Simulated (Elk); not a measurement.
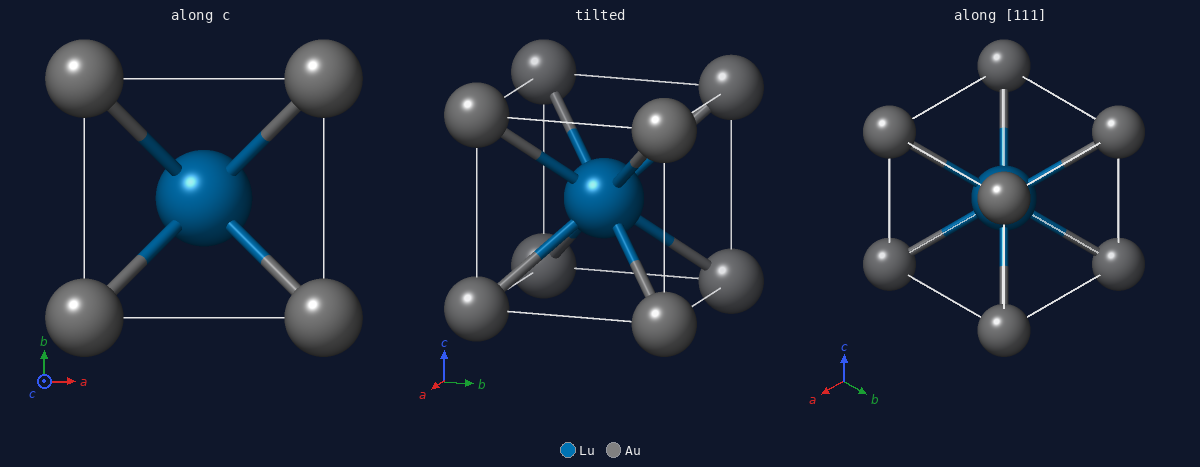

The image is a ball-and-stick drawing of a crystal, viewed along the c axis, slightly off an axis and along [111]. Thin lines show the conventional unit cell, with boundary atoms drawn in all their periodic places.

Determine the stoichiometry.

LuAu. The cell holds 1 Lu, 1 Au, counting shared atoms by their share.

Describe the environment of the Lu atoms.

Eight Au in a cubic arrangement.

Does the bonding give isolated units, chains, sheets or a framework?

The bonds build a three-dimensional framework.

The structure comes from a structure as deposited in the Crystallography Open Database. Earlier steps of the study may have refined or changed the cell and positions. An electronic-structure calculation with Elk was run on it.

The Elk run behind this (2 atoms in its input) took 54 s on one thread (processor not recorded).
